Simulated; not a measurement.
## AlCu: one change and its effect

System: AlCu (C2/m, 10 atoms in the cell).
Method of run A: DFT LDA, scalar-relativistic, plane waves, PAW, no spin polarisation.

The structure derives from an entry of the Crystallography Open Database. Text and figures count atoms from 1; the logs count them from 0 in places.

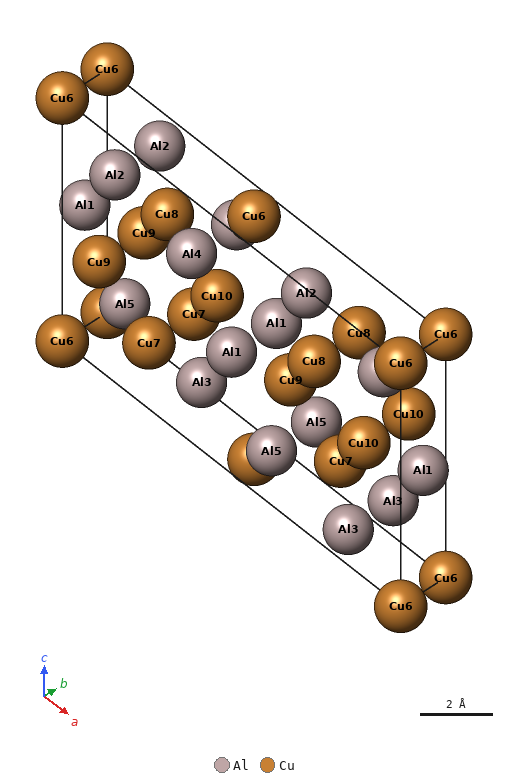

**Figure 1.** The input geometry (spheres-only view of the cell 2 times as large as that of the calculation, set on its symmetry axes, seen slightly off an axis; atoms are numbered from 1 in the order of the input).

**The input, run A**
```yaml
crystal:
  lattice:
    - [6.0326693261, -2.0525, 0.0]
    - [6.0326693261, 2.0525, 0.0]
    - [-3.9605040429, 0.0, 5.6660371475]
  atoms:
    - { symbol: Al, position: [0.5, 0.5, 0.5] }
    - { symbol: Al, position: [0.155, 0.155, 0.853] }
    - { symbol: Al, position: [0.845, 0.845, 0.147] }
    - { symbol: Al, position: [0.382, 0.382, 0.777] }
    - { symbol: Al, position: [0.618, 0.618, 0.223] }
    - { symbol: Cu, position: [0.0, 0.0, 0.0] }
    - { symbol: Cu, position: [0.256, 0.256, 0.272] }
    - { symbol: Cu, position: [0.744, 0.744, 0.728] }
    - { symbol: Cu, position: [0.109, 0.109, 0.446] }
    - { symbol: Cu, position: [0.891, 0.891, 0.554] }
basis:
  ecutwfc: 420
kpoints:
  mp_grid: { grid: [10, 10, 10] }
hamiltonian:
  xc: lda
scf:
  occupations: { method: gaussian, width: 0.1 }
output:
  forces: true
  stress: true
  eigenvalues: true
```

Command:
```bash
dft run input.yaml --threads 2 --pin off --max-ram 5120MiB --backend cpu --events-out ev --progress --plain --runs-dir out
```

Hardware: 2 threads of AMD EPYC (Zen 3), 64 GiB of memory available, shared host.

**Output, shortened to warnings, some set-up lines, iterations and results (run A)**
```
Basis set: ecut = 420 eV, 2765 PW (Γ)
Symmetry: 4 space group operations
k-points: 282 of 1000
Initial density: superposition of atomic densities (neutral atoms: chi_scale 0, normalization atom), corrected by the library's trained network
[...]
SCF iter   1: F=—  HF=-35345.228129 eV  |F-HF|=—  |Δ(HF+E_count)|=         —  Δρ=9.81e-3  dr2=5.35e-2  ethr=1.77e-3  ⟨swp⟩=6.9  Hψ=74969  notcnv=0  defer=212
SCF iter   2: F=—  HF=-35345.211022 eV  |F-HF|=—  |Δ(HF+E_count)|=   1.71e-2  Δρ=2.60e-3  dr2=1.27e-2  ethr=4.86e-5  ⟨swp⟩=2.4  Hψ=34540  notcnv=0  defer=903
SCF iter   3: F=—  HF=-35345.209194 eV  |F-HF|=—  |Δ(HF+E_count)|=   1.83e-3  Δρ=1.85e-3  dr2=4.73e-3  ethr=1.16e-5  ⟨swp⟩=1.5  Hψ=20759  notcnv=0  defer=903
SCF iter   4: F=—  HF=-35345.208000 eV  |F-HF|=—  |Δ(HF+E_count)|=   1.19e-3  Δρ=2.43e-4  dr2=1.12e-4  ethr=4.30e-6  ⟨swp⟩=2.1  Hψ=27042  notcnv=0  defer=903
SCF iter   5: F=—  HF=-35345.207971 eV  |F-HF|=—  |Δ(HF+E_count)|=   2.90e-5  Δρ=7.49e-5  dr2=1.05e-5  ethr=1.02e-7  ⟨swp⟩=2.2  Hψ=26431  notcnv=0  defer=903
SCF iter   6: F=—  HF=-35345.207943 eV  |F-HF|=—  |Δ(HF+E_count)|=   2.80e-5  Δρ=7.77e-5  dr2=5.77e-6  ethr=9.51e-9  ⟨swp⟩=2.0  Hψ=26628  notcnv=0  defer=903
SCF iter   7: F=—  HF=-35345.207942 eV  |F-HF|=—  |Δ(HF+E_count)|=   9.20e-7  Δρ=2.76e-5  dr2=9.77e-7  ethr=5.24e-9  ⟨swp⟩=2.0  Hψ=26108  notcnv=0  defer=903
SCF iter   8: F=—  HF=-35345.207942 eV  |F-HF|=—  |Δ(HF+E_count)|=   2.61e-7  Δρ=7.77e-6  dr2=1.18e-7  ethr=8.88e-10  ⟨swp⟩=2.0  Hψ=25887  notcnv=0  defer=903
SCF iter   9: F=-35345.207942 eV  HF=-35345.207942 eV  |F-HF|=1.87e-8  |Δ(HF+E_count)|=   1.68e-8  Δρ=3.87e-6  dr2=2.34e-8  ethr=9.09e-11  ⟨swp⟩=8.5  Hψ=67409  notcnv=0
SCF 1 converged in 9 iterations: F = -35345.207942 eV  dr2 = 2.34e-8
SCF converged after 9 iterations
Free energy (F): -35345.207942 eV
Harris-Foulkes:  -35345.207942 eV  (|F-HF|=1.87e-8)
Internal energy: -35345.198951 eV  (E = F + TS)
E sigma→0 (E₀):  -35345.203447 eV
Entropy (-TS):   -0.008990 eV (-0.899 meV/atom)
Fermi energy:    11.709761 eV
--- Per-component energies (eV) ---
  E_band       = -2257.418624
  E_kinetic    = 1619.081914
  E_local      = -28317.508597  (includes V_loc(G=0)·N_el)
  E_nonlocal   = 2007.234195
  E_hartree    = 12709.641684
  E_xc         = -646.752174
  E_vxc        = -730.401171  (∫ρ·V_xc dr)
  E_paw        = -10168.555892  (= ΣΔE_a)
  E_vpaw       = -2255.093022  (= ΣTr[D̂ρ^β])
  E_aug_tail   = 0.001059  (compensation charges beyond the density's cutoff)
  E_ewald      = -12550.868025
  E_core_change = 2.526883  (= ΣΔE_core)
  E_smearing   = -0.008990  (= −TS)
  E_closure    = -0.000000  (closes the sum)
  Σ components = -35345.207942   (vs F -35345.207942, Δ=0.00e0)
--- Forces (eV/Å), atoms counted from 1 ---
  atom   1  Al    -0.00000000     0.00000000     0.00000000
  atom   2  Al     0.08437486     0.00000000    -0.27993489
  atom   3  Al    -0.08437486    -0.00000000     0.27993489
  atom   4  Al    -0.08629836     0.00000000    -0.65530557
  atom   5  Al     0.08629836    -0.00000000     0.65530557
  atom   6  Cu     0.00000000     0.00000000     0.00000000
  atom   7  Cu     0.06170366    -0.00000000     0.25551311
  atom   8  Cu    -0.06170366     0.00000000    -0.25551311
  atom   9  Cu     0.10322229     0.00000000     0.05292134
  atom  10  Cu    -0.10322229    -0.00000000    -0.05292134
  max |Σ_I F_I| component: 6.94e-18 eV/Å
--- Stress (GPa, compression-positive) ---
       -7.433249       0.000000       0.423527
        0.000000      -7.765597       0.000000
        0.423527       0.000000      -6.877249
  P = ⅓ Tr σ = -7.3587 GPa (-73.587 kbar)
```

For run B the input was changed thus:
```diff
-  xc: lda
+  xc: pbesol
```

What does this change do to the results?

The total energies belong to different methods, so their difference says nothing on which is more stable or more accurate. The pressure goes from −7.36 to −3.56 GPa. The functional changes from LDA to PBEsol. Along LDA, PBEsol, PBE and RPBE the binding weakens and the preferred volume grows, so the same cell is under more pressure with the later ones. The number of SCF iterations is the same.

**Output, shortened to warnings, some set-up lines, iterations and results (run B)**
```
Basis set: ecut = 420 eV, 2765 PW (Γ), exchange–correlation on 90×90×96 points (8 copies of the dense FFT grid, shifted against one another)
Symmetry: 4 space group operations
k-points: 282 of 1000
Initial density: superposition of atomic densities (neutral atoms: chi_scale 0, normalization atom), corrected by the library's trained network
[...]
SCF iter   1: F=—  HF=-35568.825292 eV  |F-HF|=—  |Δ(HF+E_count)|=         —  Δρ=1.00e-2  dr2=7.29e-2  ethr=1.77e-3  ⟨swp⟩=6.9  Hψ=74911  notcnv=0  defer=214
SCF iter   2: F=—  HF=-35568.808791 eV  |F-HF|=—  |Δ(HF+E_count)|=   1.65e-2  Δρ=1.27e-3  dr2=2.29e-3  ethr=6.62e-5  ⟨swp⟩=2.0  Hψ=31823  notcnv=0  defer=946
SCF iter   3: F=—  HF=-35568.807973 eV  |F-HF|=—  |Δ(HF+E_count)|=   8.18e-4  Δρ=1.21e-3  dr2=1.61e-3  ethr=2.08e-6  ⟨swp⟩=2.0  Hψ=25634  notcnv=0  defer=946
SCF iter   4: F=—  HF=-35568.807610 eV  |F-HF|=—  |Δ(HF+E_count)|=   3.63e-4  Δρ=3.34e-4  dr2=2.07e-4  ethr=1.47e-6  ⟨swp⟩=1.7  Hψ=24029  notcnv=0  defer=946
SCF iter   5: F=—  HF=-35568.807564 eV  |F-HF|=—  |Δ(HF+E_count)|=   4.62e-5  Δρ=1.13e-4  dr2=2.18e-5  ethr=1.88e-7  ⟨swp⟩=2.2  Hψ=26150  notcnv=0  defer=946
SCF iter   6: F=—  HF=-35568.807526 eV  |F-HF|=—  |Δ(HF+E_count)|=   3.80e-5  Δρ=7.35e-5  dr2=6.13e-6  ethr=1.99e-8  ⟨swp⟩=2.0  Hψ=26948  notcnv=0  defer=946
SCF iter   7: F=—  HF=-35568.807526 eV  |F-HF|=—  |Δ(HF+E_count)|=   7.63e-7  Δρ=2.87e-5  dr2=1.39e-6  ethr=5.58e-9  ⟨swp⟩=2.0  Hψ=25608  notcnv=0  defer=946
SCF iter   8: F=—  HF=-35568.807525 eV  |F-HF|=—  |Δ(HF+E_count)|=   2.29e-7  Δρ=6.27e-6  dr2=1.36e-7  ethr=1.26e-9  ⟨swp⟩=2.5  Hψ=27102  notcnv=0  defer=946
SCF iter   9: F=-35568.807525 eV  HF=-35568.807525 eV  |F-HF|=1.35e-8  |Δ(HF+E_count)|=   3.26e-8  Δρ=2.55e-6  dr2=1.06e-8  ethr=9.09e-11  ⟨swp⟩=9.0  Hψ=72885  notcnv=0
SCF 1 converged in 9 iterations: F = -35568.807525 eV  dr2 = 1.06e-8
SCF converged after 9 iterations
Free energy (F): -35568.807525 eV
Harris-Foulkes:  -35568.807525 eV  (|F-HF|=1.35e-8)
Internal energy: -35568.798609 eV  (E = F + TS)
E sigma→0 (E₀):  -35568.803067 eV
Entropy (-TS):   -0.008916 eV (-0.892 meV/atom)
Fermi energy:    11.888936 eV
--- Per-component energies (eV) ---
  E_band       = -2246.249823
  E_kinetic    = 1616.893055
  E_local      = -28292.933771  (includes V_loc(G=0)·N_el)
  E_nonlocal   = 1990.912867
  E_hartree    = 12703.388145
  E_xc         = -646.335580
  E_vxc        = -728.413708  (∫ρ·V_xc dr)
  E_paw        = -10390.983297  (= ΣΔE_a)
  E_vpaw       = -2239.497396  (= ΣTr[D̂ρ^β])
  E_aug_tail   = 0.001290  (compensation charges beyond the density's cutoff)
  E_ewald      = -12550.868025
  E_core_change = 1.126706  (= ΣΔE_core)
  E_smearing   = -0.008916  (= −TS)
  E_closure    = -0.000000  (closes the sum)
  Σ components = -35568.807525   (vs F -35568.807525, Δ=0.00e0)
--- Forces (eV/Å), atoms counted from 1 ---
  atom   1  Al     0.00000000     0.00000000     0.00000000
  atom   2  Al     0.09978636     0.00000000    -0.26998088
  atom   3  Al    -0.09978636    -0.00000000     0.26998088
  atom   4  Al    -0.07635753     0.00000000    -0.63790822
  atom   5  Al     0.07635753    -0.00000000     0.63790822
  atom   6  Cu     0.00000000     0.00000000     0.00000000
  atom   7  Cu     0.05546477    -0.00000000     0.30744979
  atom   8  Cu    -0.05546477     0.00000000    -0.30744979
  atom   9  Cu     0.11142872     0.00000000     0.06601327
  atom  10  Cu    -0.11142872     0.00000000    -0.06601327
  max |Σ_I F_I| component: 0.00e0 eV/Å
--- Stress (GPa, compression-positive) ---
       -3.914433       0.000000       0.731798
        0.000000      -3.841535       0.000000
        0.731798       0.000000      -2.934405
  P = ⅓ Tr σ = -3.5635 GPa (-35.635 kbar)
```

**The two runs side by side**

| quantity | run A | run B |
| --- | --- | --- |
| outcome | converged | converged |
| free energy per atom (eV) | −3534.5208 | −3556.8808 |
| energy per atom, smearing taken to zero (eV) | −3534.5203 | −3556.8803 |
| gap on the mesh (eV) | 0.00 | 0.00 |
| pressure (GPa) | −7.36 | −3.56 |
| largest force (eV/Å) | 0.661 | 0.642 |
| SCF iterations | 9 | 9 |
| irreducible k-points | 282 | 282 |
| plane waves at Γ | 2765 | 2765 |
| wall time (shared host) | 49 s | 51 s |

For run A: The cell is under a tension of 7.4 GPa at this level, so it is not at its volume of zero pressure.
